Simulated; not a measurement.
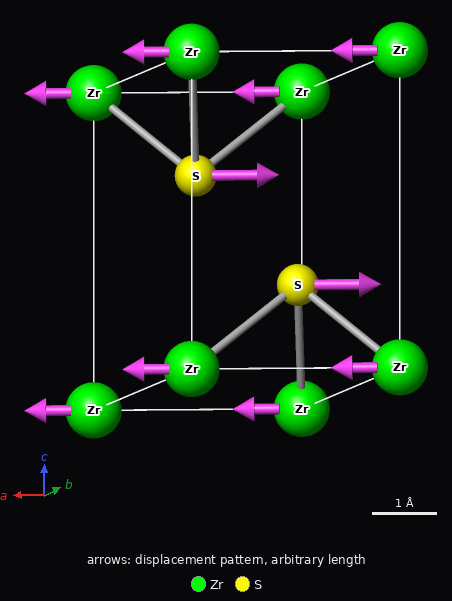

The lowest optical mode of a crystal of ZrS₂ relaxed at 30 GPa, space group P-3m1 (No. 164), at the zone centre. The pink arrows give the relative displacements of the atoms. The picture is a ball-and-stick view of the cell of the calculation, seen from a free direction.

All numbers below come from an electronic-structure code, DFT PBEsol, scalar-relativistic, plane waves, PAW. (plane-wave cutoff 420 eV; k-point mesh 12 × 12 × 8; occupations fermi dirac; smearing width 0.15 eV; target pressure 30 GPa; no spin polarisation)

The frequencies depend somewhat on the k-mesh and the smearing.

Is the structure stable against all modes at this point?

Yes: this softest mode has a real frequency, and so have all others here. That speaks for this wave vector alone: the rest of the zone isn't judged here. This is the E_u mode (doubly degenerate; one member of the set is drawn) at 232 cm⁻¹, the lowest optical level, infrared-active by symmetry. The S sublattice moves against the Zr sublattice, along a; the kinetic energy is shared as S 59 %, Zr 41 %. In this calculation the crystal has no gap, so free carriers would screen its infrared response.

Run time: the PBEsol phonon run behind this took 84 s of wall time on one thread of Arm Neoverse V2, with a peak memory of 1.1 GiB. Launch command: `dft run input.yaml --threads 1 --pin off --max-ram 3072MiB --backend cpu --events-out ev --progress --plain --runs-dir out`. The host was shared with other jobs. The program was a development build.
